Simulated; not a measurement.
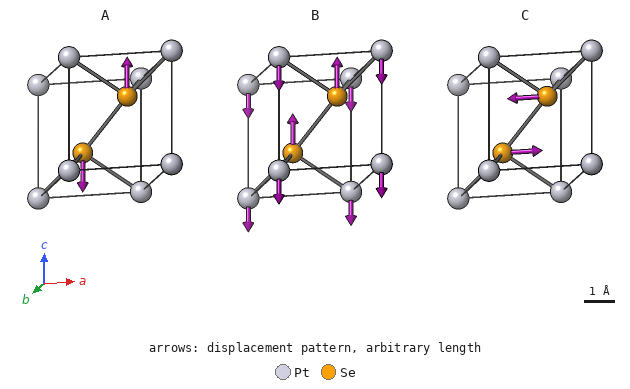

Three optical modes of solid PtSe$_{2}$ relaxed at 50 GPa at the zone centre, in no order (one member of each degenerate set). The purple arrows give the relative displacements of the atoms. The picture is a ball-and-stick view of the cell of the calculation, seen from a free direction.

Theory: DFT PBE+D3(BJ), scalar-relativistic, plane waves, PAW. Settings: plane-wave cutoff 420 eV; k-point mesh 12 × 12 × 10; occupations fermi dirac; smearing width 0.15 eV; target pressure 50 GPa; no spin polarisation.

The frequencies depend somewhat on the k-mesh and the smearing.

Rank the modes by frequency, softest first.

Answer. C (229 cm⁻¹), B (268 cm⁻¹), A (310 cm⁻¹). C, E_g: The Pt atoms stay at rest; all motion is along a; atoms of one kind move against one another, with no net shift of their sublattice. B, A₂u: The Se sublattice moves against the Pt sublattice, along c; the kinetic energy is shared as Se 55 %, Pt 45 %. A, A₁g: The Pt atoms stay at rest; all motion is along c; atoms of one kind move against one another, with no net shift of their sublattice. The crystal is metallic in this run.

Cost: the PBE+D3(BJ) phonon run behind this needed 4.9 min of wall time on one thread of Intel Xeon at 2.7 GHz, with a peak memory of 1.7 GiB. The command was `dft run input.yaml --threads 1 --pin off --max-ram 3072MiB --backend cpu --events-out ev --progress --plain --runs-dir out`. The host was shared, so the time is rough. The program was a development build.
